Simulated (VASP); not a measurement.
# Run report: CO$_{2}$, optical-spectrum calculation (part 2 of 3)

The same run, continued: CO$_{2}$ (6 atoms in the cell); Kohn-Sham DFT of a periodic cell, revPBE with D3, VASP PAW PBE potentials, gw, no spin polarisation (VASP 6.6.1); cutoff 600 eV, 6×6×6 k-mesh, Gaussian smearing of 0.1 eV. The structure derives from a Materials Project entry.

Geometry of the input (Å; fractional positions):
```
4.2272  0.0000  0.0000
0.0000  4.2272  0.0000
0.0000  0.0000  4.6878
O  0.8048  0.8048  0.0000
O  0.1952  0.1952  0.0000
O  0.6952  0.3048  0.5000
O  0.3048  0.6952  0.5000
C  0.0000  0.0000  0.0000
C  0.5000  0.5000  0.5000
```

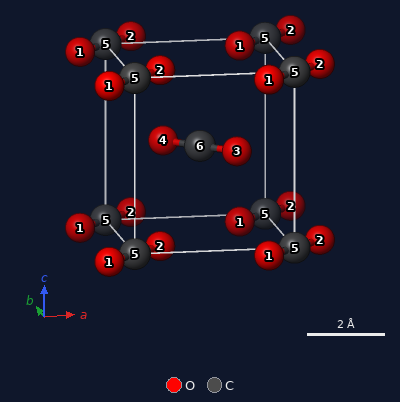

The structure as given in the input (ball-and-stick view of the cell of the calculation, seen slightly off an axis; atoms are numbered from 1 in the order of the input).

## Parts of OUTCAR, continued
```
------------------------ aborting loop because EDIFF is reached ----------------------------------------

 Edisp (eV)   -0.77934

 E8    (eV) :    -0.2485

  FORCE on cell =-STRESS in cart. coord.  units (eV):
  Direction    XX          YY          ZZ          XY          YZ          ZX
  --------------------------------------------------------------------------------------
  -------------------------------------------------------------------------------------
  Total       2.03265     2.03265     0.50864     0.00000     0.00000     0.00000
  in kB      38.87749    38.87749     9.72846     0.00000     0.00000     0.00000
  external pressure =       29.16 kB  Pullay stress =        0.00 kB

 VOLUME and BASIS-vectors are now :
 -----------------------------------------------------------------------------
  energy-cutoff  :      600.00
  volume of cell :       83.77
      direct lattice vectors                 reciprocal lattice vectors
     4.227212790  0.000000000  0.000000000     0.236562494  0.000000000  0.000000000
     0.000000000  4.227212790  0.000000000     0.000000000  0.236562494  0.000000000
     0.000000000  0.000000000  4.687771590     0.000000000  0.000000000  0.213320974

 POSITION                                       TOTAL-FORCE (eV/Angst)
 -----------------------------------------------------------------------------------
      3.40217      3.40217      0.00000        -0.488106     -0.488106     -0.000000
      0.82504      0.82504      0.00000         0.488106      0.488106      0.000000
      2.93864      1.28857      2.34389         0.488106     -0.488106     -0.000000
      1.28857      2.93864      2.34389        -0.488106      0.488106      0.000000
      0.00000      0.00000      0.00000         0.000000      0.000000      0.000000
      2.11361      2.11361      2.34389         0.000000      0.000000      0.000000
 -----------------------------------------------------------------------------------
    total drift:                                0.000000      0.000000     -0.000000

  FREE ENERGIE OF THE ION-ELECTRON SYSTEM (eV)
  ---------------------------------------------------
  free  energy   TOTEN  =       -45.4302378530 eV

  energy  without entropy=      -45.4302378530  energy(sigma->0) =      -45.43023785

 electrical conductivity sigma (Mega S m-1) (frequency dependency in vasprun.xml)
  --------------------------------------------------------------------------------------
       0.000       0.000       0.000
       0.000       0.000       0.000
       0.000       0.000       0.000

  frequency dependent IMAGINARY DIELECTRIC FUNCTION (independent particle, no local field effects) density-density
     E(ev)      X         Y         Z        XY        YZ        ZX
  --------------------------------------------------------------------------------------------------------------
     0.00000     0.00000     0.00000    -0.00000     0.00000     0.00000     0.00000
     0.64087     0.00000     0.00000     0.00000    -0.00000     0.00000     0.00000
     1.28173     0.00000     0.00000     0.00000    -0.00000     0.00000     0.00000
     1.92260     0.00000     0.00000     0.00000    -0.00000     0.00000     0.00000
     2.56347     0.00000     0.00000     0.00000    -0.00000     0.00000     0.00000
     3.20433     0.00000     0.00000     0.00000    -0.00000     0.00000     0.00000
     3.84520     0.00000     0.00000     0.00000    -0.00000     0.00000     0.00000
     4.48607     0.00000     0.00000     0.00000    -0.00000     0.00000     0.00000
     5.12694     0.00000     0.00000     0.00000    -0.00000     0.00000     0.00000
     5.76780     0.00000     0.00000     0.00000    -0.00000     0.00000     0.00000
     6.40867     0.00000     0.00000     0.00000    -0.00000     0.00000     0.00000
     7.04954     0.00000     0.00000     0.00000    -0.00000     0.00000     0.00000
     7.69040     0.09901     0.09901     0.06147    -0.00000     0.00000     0.00000
     8.33127    11.53603    11.53603     0.29378    -0.00000     0.00000     0.00000
     8.97214     9.10901     9.10901     0.50208     0.00000     0.00000     0.00000
     9.61300     0.20010     0.20010     0.10020    -0.00000     0.00000     0.00000
    10.25387     0.16399     0.16399     0.40306     0.00000     0.00000     0.00000
    10.89474     0.48219     0.48219     0.52970    -0.00000     0.00000     0.00000
    11.53561     0.49891     0.49891     1.60799    -0.00000     0.00000     0.00000
    12.17647     1.28028     1.28028     1.96213     0.00000     0.00000     0.00000
    12.81734     0.80280     0.80280     0.82935     0.00000     0.00000     0.00000
    13.45821     2.22698     2.22698     3.19886    -0.00000     0.00000     0.00000
    14.09907     1.85544     1.85544     1.75847     0.00000     0.00000     0.00000
    14.73994     1.25500     1.25500     0.95560    -0.00000     0.00000     0.00000
    15.38081     1.22453     1.22453     0.85467    -0.00000     0.00000     0.00000
    16.02167     0.20492     0.20492     0.59731     0.00000     0.00000     0.00000
    16.66254     0.26088     0.26088     0.58986     0.00000     0.00000     0.00000
    17.30341     0.28768     0.28768     0.85525    -0.00000     0.00000     0.00000
    17.94427     0.81509     0.81509     1.22233     0.00000     0.00000     0.00000
    18.58514     0.99130     0.99130     0.73239    -0.00000     0.00000     0.00000
    19.22601     1.22170     1.22170     0.60517     0.00000     0.00000     0.00000
    19.86688     1.81344     1.81344     2.66924    -0.00000     0.00000     0.00000
    20.50774     1.08728     1.08728     1.08113     0.00000     0.00000     0.00000
    21.14861     0.55355     0.55355     0.61783     0.00000     0.00000     0.00000
    21.78948     0.35859     0.35859     1.09639     0.00000     0.00000     0.00000
    22.43034     0.36833     0.36833     1.13439     0.00000     0.00000     0.00000
    23.07121     0.67188     0.67188     0.97974    -0.00000     0.00000     0.00000
    23.71208     0.61958     0.61958     0.91861     0.00000     0.00000     0.00000
    24.35294     0.59255     0.59255     0.79567     0.00000     0.00000     0.00000
    24.99381     0.39774     0.39774     0.61110     0.00000     0.00000     0.00000
    25.63468     0.31574     0.31574     0.52217    -0.00000     0.00000     0.00000
    26.27555     0.32547     0.32547     0.31596    -0.00000     0.00000     0.00000
    26.91641     0.37198     0.37198     0.61560     0.00000     0.00000     0.00000
    27.55728     0.28958     0.28958     0.40302     0.00000     0.00000     0.00000
    28.19815     0.54347     0.54347     0.28284    -0.00000     0.00000     0.00000
    28.83901     0.29808     0.29808     0.45511    -0.00000     0.00000     0.00000
    29.47988     0.24163     0.24163     0.47882    -0.00000     0.00000     0.00000
    30.12075     0.34462     0.34462     0.52772    -0.00000     0.00000     0.00000
    30.76161     0.51727     0.51727     0.41294    -0.00000     0.00000     0.00000
    31.40248     0.26736     0.26736     0.33492    -0.00000     0.00000     0.00000
    32.04335     0.25813     0.25813     0.23866     0.00000     0.00000     0.00000
    32.68421     0.17139     0.17139     0.18388    -0.00000     0.00000     0.00000
    33.32508     0.15938     0.15938     0.26322    -0.00000     0.00000     0.00000
    33.96595     0.25645     0.25645     0.20637    -0.00000     0.00000     0.00000
    34.60682     0.36405     0.36405     0.21488     0.00000     0.00000     0.00000
    35.24768     0.30273     0.30273     0.13293     0.00000     0.00000     0.00000
    35.88855     0.28410     0.28410     0.13839    -0.00000     0.00000     0.00000
    36.52942     0.10541     0.10541     0.07511    -0.00000     0.00000     0.00000
    37.17028     0.01590     0.01590     0.01832     0.00000     0.00000     0.00000
    37.81115     0.00382     0.00382     0.00227     0.00000     0.00000     0.00000
    38.45202     0.01064     0.01064     0.00176     0.00000     0.00000     0.00000
    39.09288     0.01524     0.01524     0.00448    -0.00000     0.00000     0.00000
    39.73375     0.01228     0.01228     0.00792     0.00000     0.00000     0.00000
    40.37462     0.01087     0.01087     0.00268    -0.00000     0.00000     0.00000
    41.01548     0.01295     0.01295     0.01091     0.00000     0.00000     0.00000
    41.65635     0.00810     0.00810     0.01436    -0.00000     0.00000     0.00000
    42.29722     0.01052     0.01052     0.00285    -0.00000     0.00000     0.00000
    42.93809     0.02171     0.02171     0.00704    -0.00000     0.00000     0.00000
    43.57895     0.01183     0.01183     0.00519     0.00000     0.00000     0.00000
    44.21982     0.01208     0.01208     0.01713    -0.00000     0.00000     0.00000
    44.86069     0.00973     0.00973     0.02130     0.00000     0.00000     0.00000
    45.50155     0.01078     0.01078     0.02273    -0.00000     0.00000     0.00000
    46.14242     0.00848     0.00848     0.01714     0.00000     0.00000     0.00000
    46.78329     0.01478     0.01478     0.01817    -0.00000     0.00000     0.00000
    47.42415     0.01665     0.01665     0.02523    -0.00000     0.00000     0.00000
    48.06502     0.01157     0.01157     0.01682    -0.00000     0.00000     0.00000
    48.70589     0.03259     0.03259     0.01293    -0.00000     0.00000     0.00000
    49.34676     0.02145     0.02145     0.02204    -0.00000     0.00000     0.00000
    49.98762     0.09659     0.09659     0.02181     0.00000     0.00000     0.00000
    50.62849     0.04968     0.04968     0.01493     0.00000     0.00000     0.00000
    51.26936     0.06032     0.06032     0.00928    -0.00000     0.00000     0.00000
    51.91022     0.02790     0.02790     0.00428    -0.00000     0.00000     0.00000
    52.55109     0.00976     0.00976     0.00352     0.00000     0.00000     0.00000
    53.19196     0.00023     0.00023     0.00003    -0.00000     0.00000     0.00000
    53.83282     0.00000     0.00000     0.00000    -0.00000     0.00000     0.00000
    54.47369     0.00000     0.00000     0.00000    -0.00000     0.00000     0.00000
    55.11456     0.00000     0.00000     0.00000    -0.00000     0.00000     0.00000
    55.75542     0.00000     0.00000     0.00000    -0.00000     0.00000     0.00000
    56.39629     0.00000     0.00000     0.00000    -0.00000     0.00000     0.00000
    57.03716     0.00000     0.00000     0.00000    -0.00000     0.00000     0.00000
    57.67803     0.00000     0.00000     0.00000    -0.00000     0.00000     0.00000
    58.31889     0.00000     0.00000     0.00000    -0.00000     0.00000     0.00000
    58.95976     0.00000     0.00000     0.00000    -0.00000     0.00000     0.00000
    59.60063     0.00000     0.00000     0.00000    -0.00000     0.00000     0.00000
    60.24149     0.00000     0.00000     0.00000    -0.00000     0.00000     0.00000
    60.88236     0.00000     0.00000     0.00000    -0.00000     0.00000     0.00000
    61.52323     0.00000     0.00000     0.00000    -0.00000     0.00000     0.00000
    62.16409     0.00000     0.00000     0.00000    -0.00000     0.00000     0.00000
    62.80496     0.00000     0.00000     0.00000    -0.00000     0.00000     0.00000
    63.44583     0.00000     0.00000     0.00000    -0.00000     0.00000     0.00000

  frequency dependent      REAL DIELECTRIC FUNCTION (independent particle, no local field effects) density-density
     E(ev)        X           Y           Z          XY          YZ          ZX
  --------------------------------------------------------------------------------------------------------------
     0.00000     2.72999     2.72999     1.76328     0.00000     0.00000     0.00000
     0.64087     2.73730     2.73730     1.76476     0.00000     0.00000     0.00000
     1.28173     2.75968     2.75968     1.76926     0.00000     0.00000     0.00000
     1.92260     2.79858     2.79858     1.77693     0.00000     0.00000     0.00000
     2.56347     2.85672     2.85672     1.78806     0.00000     0.00000     0.00000
     3.20433     2.93859     2.93859     1.80308     0.00000     0.00000     0.00000
     3.84520     3.05155     3.05155     1.82265     0.00000     0.00000     0.00000
     4.48607     3.20791     3.20791     1.84779     0.00000     0.00000     0.00000
     5.12694     3.42938     3.42938     1.88011     0.00000     0.00000     0.00000
     5.76780     3.75804     3.75804     1.92232     0.00000     0.00000     0.00000
     6.40867     4.28752     4.28752     1.97978     0.00000     0.00000     0.00000
     7.04954     5.28440     5.28440     2.06645     0.00000     0.00000     0.00000
     7.69040     8.00077     8.00077     2.21718    -0.00000     0.00000     0.00000
     8.33127    12.25251    12.25251     2.48810     0.00000     0.00000     0.00000
     8.97214    -5.15339    -5.15339     1.94327     0.00000     0.00000     0.00000
     9.61300    -3.74546    -3.74546     2.21507    -0.00000     0.00000     0.00000
    10.25387    -0.74769    -0.74769     2.45183    -0.00000     0.00000     0.00000
    10.89474     0.32491     0.32491     2.52524    -0.00000     0.00000     0.00000
    11.53561     0.86269     0.86269     2.83423    -0.00000     0.00000     0.00000
    12.17647     0.76201     0.76201     1.59184     0.00000     0.00000     0.00000
    12.81734     1.23314     1.23314     2.45897    -0.00000     0.00000     0.00000
    13.45821     2.51160     2.51160     2.43645     0.00000     0.00000     0.00000
    14.09907    -0.10813    -0.10813     0.63486     0.00000     0.00000     0.00000
    14.73994     0.33011     0.33011     0.62089    -0.00000     0.00000     0.00000
    15.38081     0.00317     0.00317     0.76204     0.00000     0.00000     0.00000
    16.02167     0.31343     0.31343     0.89834    -0.00000     0.00000     0.00000
    16.66254     0.70387     0.70387     1.12887    -0.00000     0.00000     0.00000
    17.30341     1.02032     1.02032     1.59529    -0.00000     0.00000     0.00000
    17.94427     1.28722     1.28722     1.38823    -0.00000     0.00000     0.00000
    18.58514     1.31888     1.31888     1.31977    -0.00000     0.00000     0.00000
    19.22601     1.32904     1.32904     1.55322    -0.00000     0.00000     0.00000
    19.86688     0.45106     0.45106     1.12101    -0.00000     0.00000     0.00000
    20.50774     0.43501     0.43501     0.35330    -0.00000     0.00000     0.00000
    21.14861     0.00207     0.00207     0.69705    -0.00000     0.00000     0.00000
    21.78948     0.48049     0.48049     1.25648    -0.00000     0.00000     0.00000
    22.43034     0.68773     0.68773     0.84324     0.00000     0.00000     0.00000
    23.07121     0.59676     0.59676     0.41275    -0.00000     0.00000     0.00000
    23.71208     0.51323     0.51323     0.57705    -0.00000     0.00000     0.00000
    24.35294     0.47618     0.47618     0.30117     0.00000     0.00000     0.00000
    24.99381     0.45448     0.45448     0.41786    -0.00000     0.00000     0.00000
    25.63468     0.58273     0.58273     0.54295    -0.00000     0.00000     0.00000
    26.27555     0.63059     0.63059     0.48687     0.00000     0.00000     0.00000
    26.91641     0.65787     0.65787     0.74871     0.00000     0.00000     0.00000
    27.55728     0.78765     0.78765     0.60893     0.00000     0.00000     0.00000
    28.19815     0.59983     0.59983     0.55240    -0.00000     0.00000     0.00000
    28.83901     0.47892     0.47892     0.56668    -0.00000     0.00000     0.00000
    29.47988     0.64510     0.64510     0.56560     0.00000     0.00000     0.00000
    30.12075     0.66088     0.66088     0.73270     0.00000     0.00000     0.00000
    30.76161     0.48791     0.48791     0.57214     0.00000     0.00000     0.00000
    31.40248     0.56672     0.56672     0.54153     0.00000     0.00000     0.00000
    32.04335     0.54648     0.54648     0.60318    -0.00000     0.00000     0.00000
    32.68421     0.60886     0.60886     0.51840     0.00000     0.00000     0.00000
    33.32508     0.75595     0.75595     0.60879     0.00000     0.00000     0.00000
    33.96595     0.72416     0.72416     0.57104     0.00000     0.00000     0.00000
    34.60682     0.72076     0.72076     0.55484     0.00000     0.00000     0.00000
    35.24768     0.57611     0.57611     0.55065    -0.00000     0.00000     0.00000
    35.88855     0.45908     0.45908     0.51113     0.00000     0.00000     0.00000
    36.52942     0.44117     0.44117     0.60310     0.00000     0.00000     0.00000
    37.17028     0.53443     0.53443     0.63061    -0.00000     0.00000     0.00000
    37.81115     0.61799     0.61799     0.67212    -0.00000     0.00000     0.00000
    38.45202     0.66226     0.66226     0.70350    -0.00000     0.00000     0.00000
    39.09288     0.68001     0.68001     0.72769    -0.00000     0.00000     0.00000
    39.73375     0.70587     0.70587     0.74960    -0.00000     0.00000     0.00000
    40.37462     0.72552     0.72552     0.76417    -0.00000     0.00000     0.00000
    41.01548     0.74454     0.74454     0.77788    -0.00000     0.00000     0.00000
    41.65635     0.75796     0.75796     0.78867    -0.00000     0.00000     0.00000
    42.29722     0.77225     0.77225     0.79545    -0.00000     0.00000     0.00000
    42.93809     0.78655     0.78655     0.81295    -0.00000     0.00000     0.00000
    43.57895     0.79378     0.79378     0.82186    -0.00000     0.00000     0.00000
    44.21982     0.79296     0.79296     0.83427    -0.00000     0.00000     0.00000
    44.86069     0.80097     0.80097     0.83483    -0.00000     0.00000     0.00000
    45.50155     0.81823     0.81823     0.83279    -0.00000     0.00000     0.00000
    46.14242     0.82669     0.82669     0.83998    -0.00000     0.00000     0.00000
    46.78329     0.84004     0.84004     0.84933    -0.00000     0.00000     0.00000
    47.42415     0.84325     0.84325     0.85291    -0.00000     0.00000     0.00000
    48.06502     0.85200     0.85200     0.85586    -0.00000     0.00000     0.00000
    48.70589     0.87276     0.87276     0.85762    -0.00000     0.00000     0.00000
    49.34676     0.88115     0.88115     0.86514     0.00000     0.00000     0.00000
    49.98762     0.86885     0.86885     0.86926    -0.00000     0.00000     0.00000
    50.62849     0.87171     0.87171     0.86964    -0.00000     0.00000     0.00000
    51.26936     0.81693     0.81693     0.86120    -0.00000     0.00000     0.00000
    51.91022     0.79562     0.79562     0.86353    -0.00000     0.00000     0.00000
    52.55109     0.81193     0.81193     0.87071    -0.00000     0.00000     0.00000
    53.19196     0.83689     0.83689     0.87887    -0.00000     0.00000     0.00000
    53.83282     0.84969     0.84969     0.88421    -0.00000     0.00000     0.00000
    54.47369     0.85820     0.85820     0.88863    -0.00000     0.00000     0.00000
    55.11456     0.86488     0.86488     0.89254    -0.00000     0.00000     0.00000
    55.75542     0.87048     0.87048     0.89610    -0.00000     0.00000     0.00000
    56.39629     0.87538     0.87538     0.89939    -0.00000     0.00000     0.00000
    57.03716     0.87977     0.87977     0.90245    -0.00000     0.00000     0.00000
    57.67803     0.88377     0.88377     0.90533    -0.00000     0.00000     0.00000
    58.31889     0.88745     0.88745     0.90804    -0.00000     0.00000     0.00000
```

Run time: the VASP run behind this (6 atoms in its input) took 86 s of wall time on one MPI rank of AMD EPYC 9R45 (Zen 5). Command: `mpirun -np 1 vasp_std > vasp.out`. The host was shared with other jobs.
